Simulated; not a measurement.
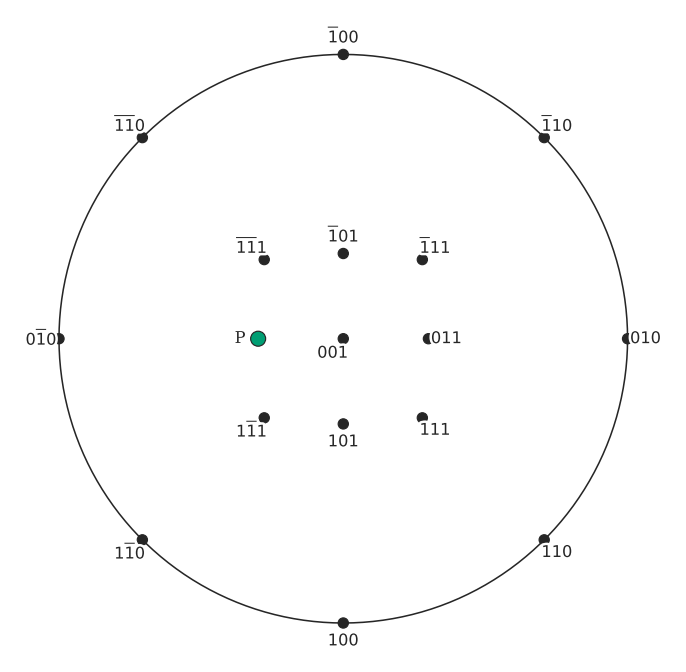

Stereographic projection of plane normals (upper hemisphere) centred on (0 0 1). Crystal: MgF₂, the input geometry of an electronic-structure calculation (not necessarily at equilibrium). Geometry calculated from the standardised cell; symmetry tolerance 0.002 Å.

a = 4.696 Å, b = 4.700 Å, c = 3.093 Å, α = 90.00°, β = 90.00°, γ = 90.00°.

**Index the pole marked P.**

P is (0 −1 1), 33.3° from the centre.

**What is the angle between the normals of (1 1 1) and (0 0 1), and what are their d_hkl = 1/|g|?**

43.0°; d = 2.264 Å and 3.093 Å.

The PBE single point behind this (6 atoms in its input) took 53 s of wall time on one thread (processor not recorded). The program was a development build.
